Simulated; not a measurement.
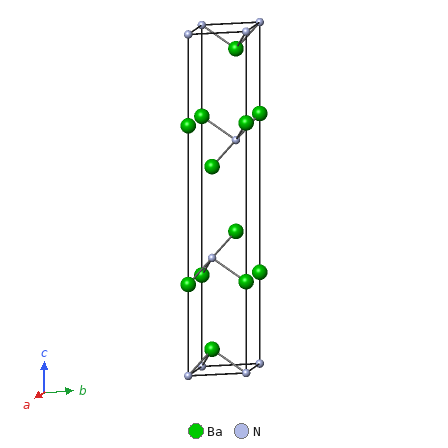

System: Ba₂N, space group R-3m (No. 166). The picture shows the conventional cell.

Starting cell:
```
CELL_PARAMETERS angstrom
1.96206 1.13280 7.47902
-1.96206 1.13280 7.47902
0.00000 -2.26560 7.47902
ATOMIC_POSITIONS crystal
Ba 0.26747 0.26747 0.26747
Ba 0.73253 0.73253 0.73253
N 0.00000 0.00000 0.00000
```

One of the inputs:
```
crystal:
  lattice:
    - [1.9953990947, 1.1520442045, 7.35967]
    - [-1.9953990947, 1.1520442045, 7.35967]
    - [0.0, -2.3040884089, 7.35967]
  atoms:
    - { symbol: Ba, position: [0.2669, 0.2669, 0.2669] }
    - { symbol: Ba, position: [0.7331, 0.7331, 0.7331] }
    - { symbol: "N", position: [0.0, 0.0, 0.0] }
basis:
  ecutwfc: 420
kpoints:
  mp_grid: { grid: [12, 12, 12] }
hamiltonian:
  xc: pbesol
scf:
  occupations: { method: gaussian, width: 0.1 }
output:
  forces: true
  stress: true
  eigenvalues: true
relax:
  adjacent_minimum: "off"
  f_tol: 0.005
  max_steps: 80
  cell: { stress_tol: 0.05 }
```

Run as:
```bash
dft run input.yaml --threads 1 --pin off --max-ram 2560MiB --backend cpu --events-out ev --progress --plain --runs-dir out
```

Computed with an electronic-structure code: third-order Birch-Murnaghan fit to density functional energies at scaled volumes of the given relaxed cell, shape and atoms relaxed at each volume (as far as symmetry leaves them free); energies count from the fitted minimum; plane waves with PAW datasets, Γ-centred k mesh. Level: PBEsol, no spin polarisation.

```csv
setting,value
wave cutoff,420 eV
k mesh,12×12×12
occupations,Gaussian
smearing width,0.1 eV
```

Predict the energy above the minimum and pressure against volume. The volume takes the values 31.251, 32.249, 33.246, 34.243, 35.241 Å³/atom.

A third-order Birch–Murnaghan fit gives V0 = 33.26 Å³/atom, B0 = 18.6 GPa and B′ = 4.0. The energy above the minimum is 7.9 meV/atom at volume 31.251 Å³/atom and 6.2 meV/atom at 35.241 Å³/atom; the lowest computed point is at volume 33.246 Å³/atom (0.0 meV/atom). The pressure falls from 1.32 GPa at volume 31.251 Å³/atom to −0.96 GPa at 35.241 Å³/atom, and changes sign near 33.23 Å³/atom. The solid is metallic at every point.

```csv
volume (Å³/atom),energy above the minimum (meV/atom),pressure (GPa)
31.251,7.9,1.32
32.249,1.9,0.62
33.246,0.0,-0.01
34.243,1.6,-0.52
35.241,6.2,-0.96
```

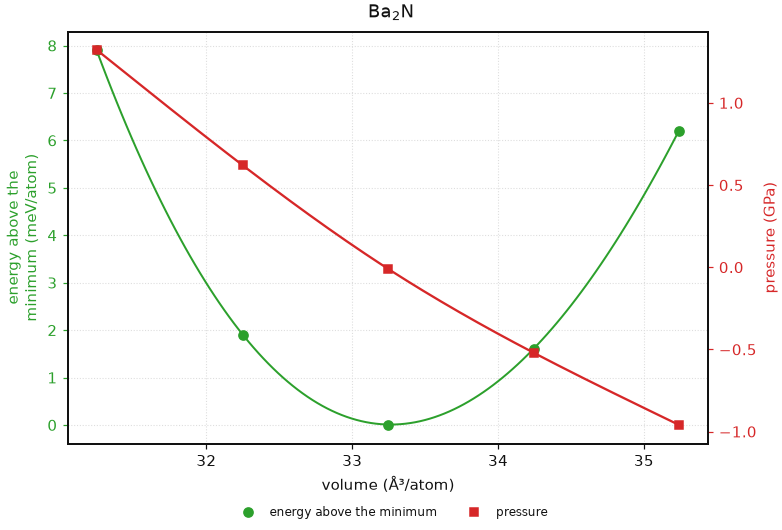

Caveats: no spin polarisation, a magnetic state may lie lower.

Wall time of the runs with 3 atoms in the input, where recorded: PBEsol cell relaxation, 2 min; PBEsol fixed-volume relaxation (4 runs), 1.9 to 2.2 min each. They ran on one thread of Arm Neoverse V1. The times give a sense of scale, and aren't a controlled comparison. The hosts were shared, and the program was a development build.
